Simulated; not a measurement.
Ga: phonon calculation

- system: Ga (2 atoms in the cell)
- method: DFT PBEsol, scalar-relativistic, plane waves, PAW, no spin polarisation

The structure derives from an entry of the Crystallography Open Database. It belongs to a series of runs on one base structure; here: phonons at volume × 1.02.

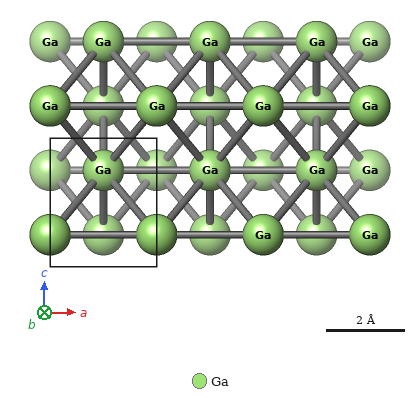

Fig. 1: The structure (ball-and-stick view of the cell 2 times as large as that of the calculation, set on its symmetry axes, repeated 3 × 1 × 2, along the b axis). An atom can appear more than once, as a periodic image. Near neighbours in the periodic cell (some may lie outside the picture): Ga has 8 Ga at 2.71 to 2.85 Å.

## Input file
```yaml
crystal:
  lattice:
    - [1.3777805822, -3.9950234625, 0.0]
    - [1.3777805822, 3.9950234625, 0.0]
    - [0.0, 0.0, 3.3303883258]
  atoms:
    - { symbol: Ga, position: [0.8661866468, 0.1338133532, 0.25] }
    - { symbol: Ga, position: [0.1338133532, 0.8661866468, 0.75] }
basis:
  ecutwfc: 420
kpoints:
  mp_grid: { grid: [16, 16, 14] }
hamiltonian:
  xc: pbesol
scf:
  occupations: { method: fermi_dirac, width: 0.15 }
output:
  eigenvalues: true
phonons:
  method: dfpt
  eigenvectors: true
```

Hardware: 1 thread of Arm Neoverse V2, 24 GiB of memory available, shared host.

Run as:
```bash
dft run input.yaml --threads 1 --pin off --max-ram 3072MiB --backend cpu --events-out ev --progress --plain --runs-dir out
```

## Log
```
zone centre: on kpoints.mp_grid the ground state, and the responses unless they are solved on pairs of k-points, stand on 584 of the mesh's 3584 k-points, reduced under 4 symmetry operations, with k and −k counted as one. Each operation leaves every solved displacement unchanged or reverses it
Engine: dft, aarch64-unknown-linux-gnu
Pseudopotentials: kind: paw
Pseudopotential: Ga, paw, valence charge 13, recommended cutoff 420 eV (normal), Ga.paw
Functional definition: PBEsol
  exchange = pbesol_x
  correlation = pbesol_c
Crystal: 2 atoms, lattice volume = 36.663 Å³
Basis set: ecut = 420 eV, 719 PW (Γ), exchange–correlation on 60×60×48 points (8 copies of the dense FFT grid, shifted against one another)
Bands: 17, of which v1, the nominal top of the filled ones, is band 13 counted from 1 (12 counted from 0)
Symmetry: 8 space group operations
k-points: 584 of 3584 (irreducible under 4 space group operations, time reversal used)
Non-local potential: Ga, projectors of the file, l = 0: 2, l = 1: 2, l = 2: 3, l = 3: 1
PAW form: soft (Blöchl's): semilocal exchange-correlation on the pseudo side does not see the compensation charge
PAW frozen core: Ga, regenerated for the run's functional, and the local potential with it (the file was generated under x = pbe(κ = 0.804, μ = 0.2195149727645171), c = pbe(β = 0.06672455060314922))
PAW one-centre angular grid: Ga, 590 points (default); XC on 64 Gauss nodes
Initial density: superposition of atomic densities (neutral atoms: chi_scale 0, normalization atom), corrected by the library's trained network
Initial wavefunctions: pseudopotential atomic-orbital guess
Functional: x = pbesol(κ = 0.804, μ = 0.12345679012345678), c = pbesol(β = 0.046)
SCF iter   1: F=—  HF=-7486.409614 eV  |F-HF|=—  |Δ(HF+E_count)|=         —  Δρ=2.25e-3  dr2=1.26e-3  ethr=1.77e-3  ⟨swp⟩=5.1  Hψ=43999  notcnv=0
preconditioner: auto → Kerker (q_TF=auto, 2.576 Å⁻¹)  [metal: Δε(μ)=0.005 eV  Ē_g=17.206 eV  σ=0.150 eV  W_gap=0.01  n_scr=12 (ndim 8)  ℏωp=31.3 eV  f_vac=0.000  D(μ)=0.68/eV (n_scr^D=2)]
SCF iter   2: F=—  HF=-7486.408325 eV  |F-HF|=—  |Δ(HF+E_count)|=   1.29e-3  Δρ=1.16e-3  dr2=4.37e-4  ethr=4.84e-6  ⟨swp⟩=2.0  Hψ=21233  notcnv=0
SCF iter   3: F=—  HF=-7486.408282 eV  |F-HF|=—  |Δ(HF+E_count)|=   4.35e-5  Δρ=4.69e-4  dr2=1.16e-4  ethr=1.68e-6  ⟨swp⟩=1.0  Hψ=9930  notcnv=0
SCF iter   4: F=—  HF=-7486.408256 eV  |F-HF|=—  |Δ(HF+E_count)|=   2.56e-5  Δρ=1.09e-4  dr2=8.53e-6  ethr=4.45e-7  ⟨swp⟩=2.3  Hψ=13871  notcnv=0
SCF iter   5: F=—  HF=-7486.408255 eV  |F-HF|=—  |Δ(HF+E_count)|=   9.69e-7  Δρ=1.13e-4  dr2=2.20e-6  ethr=3.28e-8  ⟨swp⟩=2.0  Hψ=17569  notcnv=0
SCF iter   6: F=—  HF=-7486.408254 eV  |F-HF|=—  |Δ(HF+E_count)|=   1.00e-6  Δρ=2.29e-5  dr2=7.61e-8  ethr=8.46e-9  ⟨swp⟩=2.0  Hψ=17439  notcnv=0
SCF iter   7: F=—  HF=-7486.408254 eV  |F-HF|=—  |Δ(HF+E_count)|=   2.06e-8  Δρ=1.24e-5  dr2=2.51e-8  ethr=2.93e-10  ⟨swp⟩=1.0  Hψ=9932  notcnv=0
SCF iter   8: F=—  HF=-7486.408254 eV  |F-HF|=—  |Δ(HF+E_count)|=   1.21e-8  Δρ=2.16e-6  dr2=9.57e-10  ethr=9.67e-11  ⟨swp⟩=2.0  Hψ=16031  notcnv=0
SCF iter   9: F=—  HF=-7486.408254 eV  |F-HF|=—  |Δ(HF+E_count)|=  4.95e-10  Δρ=5.43e-7  dr2=5.46e-11  ethr=3.68e-12  ⟨swp⟩=2.0  Hψ=17300  notcnv=0
SCF iter  10: F=-7486.408254 eV  HF=-7486.408254 eV  |F-HF|=9.09e-13  |Δ(HF+E_count)|=  2.82e-11  Δρ=2.68e-8  dr2=2.01e-13  ethr=1.00e-12  ⟨swp⟩=5.1  Hψ=43572  notcnv=0
SCF 1 converged in 10 iterations: F = -7486.408254 eV  dr2 = 2.01e-13
  greatest PAW one-centre occupation: 0.994 electrons in one spin orbital (limit 2), on the Ga atom at site 1 (counted from 0), in its partial waves of l = 2
```

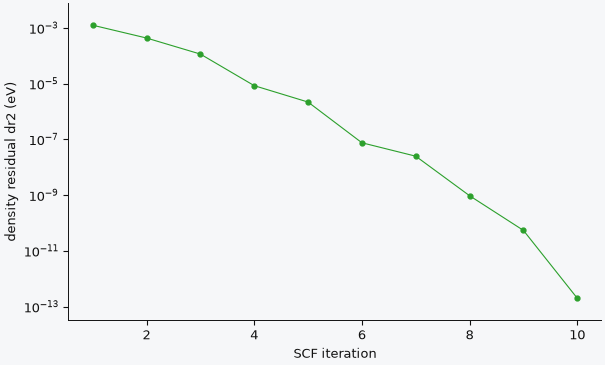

Fig. 2: Convergence of the self-consistent field: density residual dr2 against the SCF iteration. The residual falls at every step.

```
DFPT response loops at Γ: preconditioner auto → Kerker (q_TF=auto, 2.576 Å⁻¹) (partly filled bands, converged f_vac=0.000); β = 1.00, the filter's whole step (`scf.mixing.beta` (0.50) is not read by the response loops under this deck's `scf.mixing.preconditioner`; to damp them name `kerker` or `kerker_dos`, under which they read `scf.mixing.beta`, and type it under 1.00, their step now; both keys bind the ground state too); Broyden in place of MSR1
SCF converged after 10 iterations
Free energy (F): -7486.408254 eV
Harris-Foulkes:  -7486.408254 eV  (|F-HF|=9.09e-13)
Internal energy: -7486.356864 eV  (E = F + TS)
E sigma→0 (E₀):  -7486.382559 eV
Entropy (-TS):   -0.051390 eV (-25.695 meV/atom)
Fermi energy:    9.930038 eV
--- Per-component energies (eV) ---
  E_band       = -67.481479
  E_kinetic    = 230.604562
  E_local      = -3576.416948  (includes V_loc(G=0)·N_el)
  E_nonlocal   = 847.145644
  E_hartree    = 1680.386588
  E_xc         = -138.034311
  E_vxc        = -117.163218  (∫ρ·V_xc dr)
  E_paw        = -3893.050499  (= ΣΔE_a)
  E_vpaw       = -812.424484  (= ΣTr[D̂ρ^β])
  E_aug_tail   = -0.000233  (compensation charges beyond the density's cutoff)
  E_ewald      = -2638.717622
  E_core_change = 1.725956  (= ΣΔE_core)
  E_smearing   = -0.051390  (= −TS)
  E_closure    = 0.000000  (closes the sum)
  Σ components = -7486.408254   (vs F -7486.408254, Δ=0.00e0)
--- Band table (eV; the first three rows and the last of 584) ---
  k-point 0: bands = ["-5.2238", "-5.2215", "-5.1699", "-5.1651", "-4.8830", "-4.8829", "-4.8364", "-4.8306", "-4.8255", "-4.6910", "-1.4393", "7.8547", "8.3662", "11.4120", "15.2194", "19.4919", "20.1811"]
  k-point 1: bands = ["-5.2324", "-5.2099", "-5.1700", "-5.1549", "-4.8943", "-4.8927", "-4.8270", "-4.8260", "-4.8218", "-4.6994", "-1.3691", "7.9371", "8.2504", "10.8952", "16.0367", "19.5550", "19.5682"]
  k-point 2: bands = ["-5.2414", "-5.1870", "-5.1708", "-5.1302", "-4.9153", "-4.9122", "-4.8323", "-4.8073", "-4.8051", "-4.7232", "-1.1580", "7.7257", "8.1827", "10.2431", "17.7518", "18.3256", "18.3718"]
  k-point 583: bands = ["-5.1702", "-5.1702", "-5.1000", "-5.1000", "-4.9041", "-4.9041", "-4.8644", "-4.8644", "-4.8296", "-4.8296", "3.8094", "3.8094", "5.4814", "5.4814", "20.8760", "20.8760", "21.9016"]
--- Phonons (Γ-DFPT): 3 representative perturbations + reference, on 584 of 3584 k-points (Σ response iterations 12) ---
  k mesh reduced under 4 symmetry operations, with k and −k counted as one. Each operation leaves every solved displacement unchanged or reverses it
  ASR residual: 2.212e-5 → 0.000e0 eV/Å²; symmetrization residual: 2.091e-12 eV/Å²
  ASR residual per site (eV/Å²): 2.21e-5 2.21e-5
  Γ frequencies (cm⁻¹): 0.00 0.00 0.00 44.68 115.84 183.14
  non-analytic LO–TO correction: not included (Born effective charges unavailable; polar crystals: no LO–TO splitting at Γ)
```

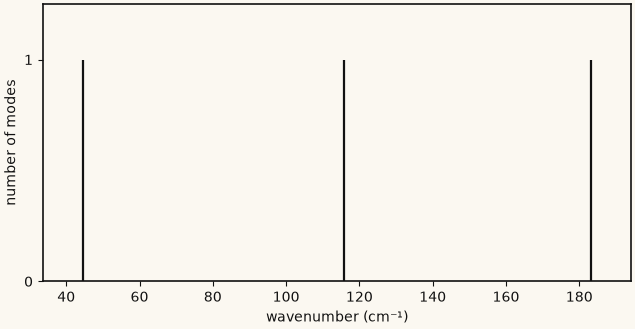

Fig. 3: Optical phonons at the zone centre (no LO–TO term); neighbouring modes closer than 3 cm⁻¹ are counted in one stick. 3 modes from 45 to 183 cm⁻¹, none imaginary.

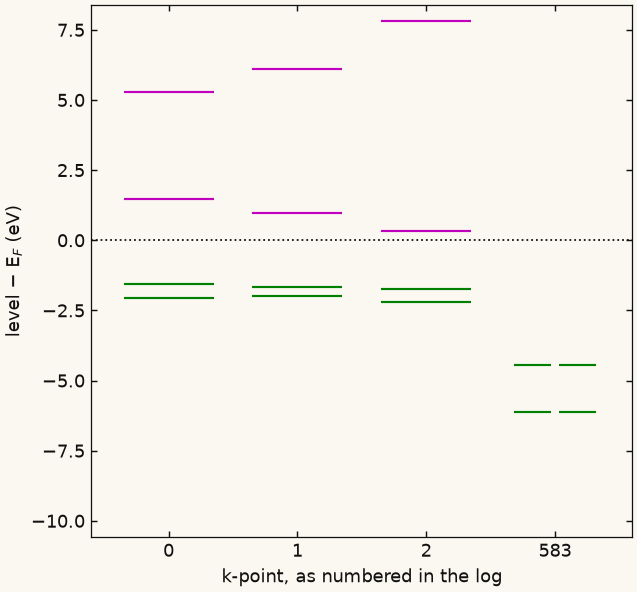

Fig. 4: Kohn–Sham levels near the Fermi level (dotted) at the few k-points that the log prints; levels within 0.02 eV of each other stand side by side. The system is metallic on the full mesh.

## Results in brief

```csv
quantity,value
outcome,converged
space group (tolerance 0.01 Å),Cmcm (63)
electrons treated,26
free energy,−7486.4083 eV
Fermi energy,9.930 eV
gap on the k-point mesh,none (metallic)
wall time,2 min
peak memory,1.4 GiB
```

Results are sensitive to the k-point mesh.
